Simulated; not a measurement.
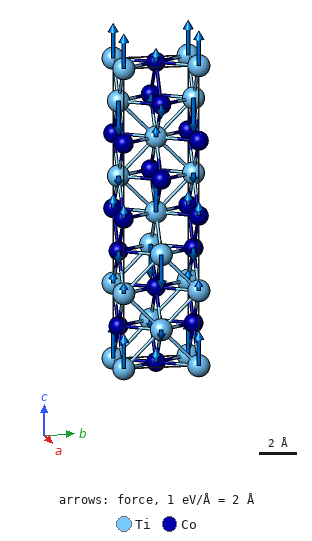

Starting geometry of an interface cell of composition TiCo with the computed forces as blue arrows. A ball-and-stick model of the cell of the calculation, seen slightly off an axis.

Case: antiphase boundary on (1 1 0), species swapped.

The calculation used DFT PBE, scalar-relativistic, plane waves, PAW. (plane-wave cutoff 420 eV; k-point mesh 12 × 8 × 2; occupations gaussian; smearing width 0.1 eV; collinear spin; cell relaxed at fixed a, b, alpha, beta, gamma; force threshold 0.02 eV/Å; at most 45 steps)

Q: Is this structure relaxed? If not, where do the atoms go?

A: It isn't relaxed: the largest force vector, on Ti atoms, is 1.00 eV/Å. The atoms end up moving mostly along the starting forces (cosine between the two patterns 0.87). The largest moves relative to the cell, 0.070 Å, are those of Co atoms. By element the largest moves are Co 0.070 Å, Ti 0.063 Å. Cell: a unchanged at 2.986 Å, b unchanged at 4.222 Å, c 16.889 → 17.043 Å (+0.9 %). Volume +0.9 %. Among the contacts that change: Co–Co 2.586 → 2.717 Å, Ti–Ti 2.586 → 2.705 Å, Co–Ti 2.586 → 2.531 Å, Ti–Ti 2.986 → 2.944 Å. Over 4 accepted moves (5 points after the start) the energy falls by 0.197 eV per cell of the calculation. Largest force component: 1 eV/Å at the start, 0.0013 eV/Å at the end. The pressure goes from −0.15 to −1.44 GPa. At 1 point the geometry stayed and the basis and grid were re-selected for the new cell (energy shift of 1.0 meV per cell of the calculation at most each time). Cost: 33 min on 2 threads of Intel(R) Xeon(R) Processor @ 2.70GHz (shared host), peak memory 2.7 GiB.
